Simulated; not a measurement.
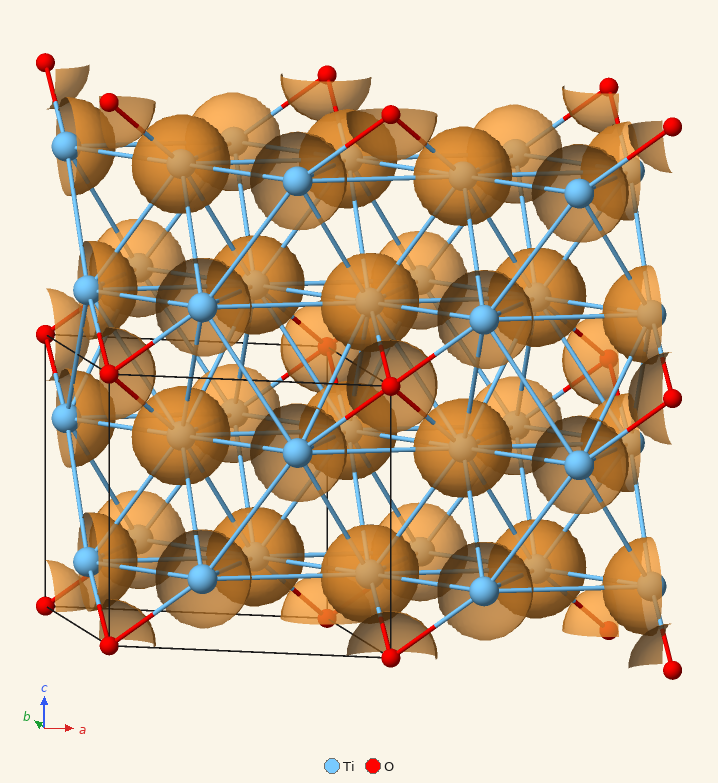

Figure. Ti₆O. Isosurface of the valence charge density (pseudo) at 0.8 e/Å³ (orange), seen slightly off an axis. Sticks mark near contacts.

Space group P-31m; computed without spin polarisation.

All numbers below come from DFT PBE, scalar-relativistic, plane waves, PAW.

In a PAW calculation such maps are meaningful between the atoms, not at the nuclei.

**What does this surface tell about the bonding?**

At this value the density breaks into separate islands; it holds about 70 % of the electrons treated as valence (semicore included). It bridges none of the near contacts. It is pinched off along the sampled Ti–O (2.10 Å), Ti–Ti (2.84 Å), Ti–Ti (2.93 Å) and Ti–Ti (3.00 Å) contacts. On the grid the lowest density along these lines, outside the cores, is 0.46 e/Å³ (Ti–O, 2.10 Å), 0.21 e/Å³ (Ti–Ti, 2.84 Å), 0.19 e/Å³ (Ti–Ti, 2.93 Å) and 0.16 e/Å³ (Ti–Ti, 3.00 Å).

The PBE single point behind this (7 atoms in its input) needed 87 s of wall time on 2 threads (processor not recorded). The command was `dft run input.yaml --threads 2 --pin off --max-ram 5120MiB --backend cpu --events-out ev --progress --plain --runs-dir out`. The program was a development build.
